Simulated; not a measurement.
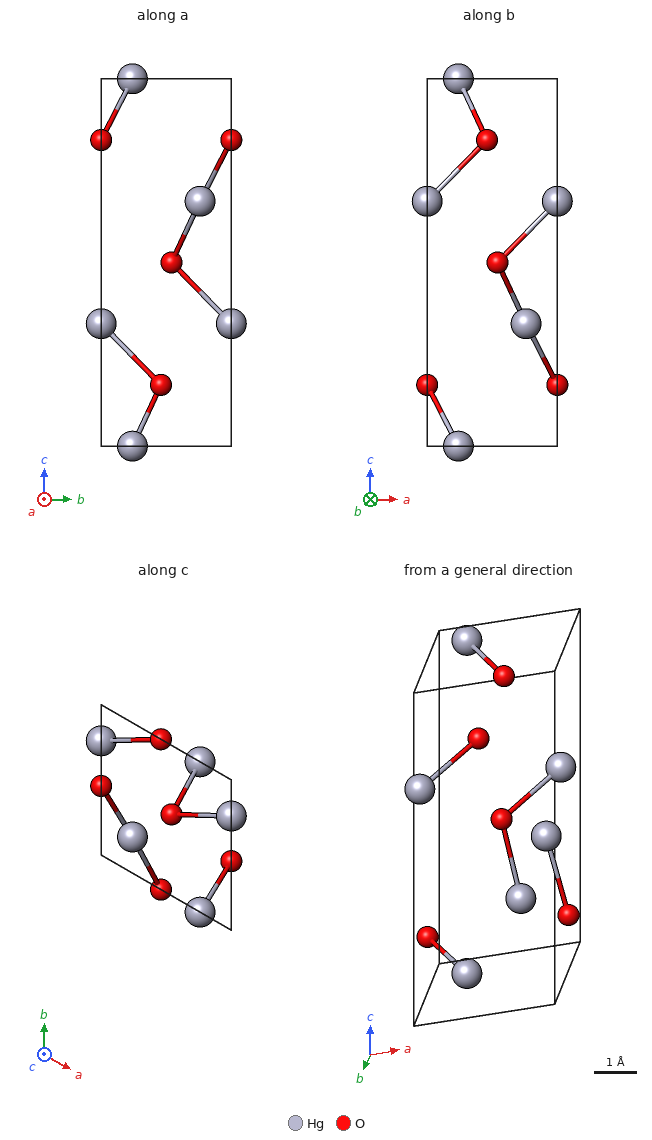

This ball-and-stick model is shown along the a axis, along the b axis, along the c axis and from a general direction. Atoms at the boundary of the conventional unit cell (the box) are drawn once for each face, edge or corner they touch.

Find the formula by counting the atoms in the cell.

Answer. HgO. The cell holds 3 Hg, 3 O, counting shared atoms by their share.

Which of the Bravais lattices applies?

Answer. Primitive hexagonal lattice; the crystal system is trigonal.

Which space group does it belong to?

Answer. P3_121 (No. 152), with Hg on 3a and O on 3b.

What is O bonded to?

Answer. Each O has two Hg in a bent arrangement at about 2.1 Å.

Describe the connectivity.

Answer. The bonds build HgO chains along [001].

Provenance: a structure listed in the Materials Project. Earlier steps of the study may have refined or changed the cell and positions. It was run through an electronic-structure code as a DFT input.

Cost: the PBE+D3(BJ) single point behind this (18 atoms in its input) took 7.5 s of wall time on 4 threads of Arm Neoverse N1, with a peak memory of 1 GiB. The host was shared, and the program was a development build.
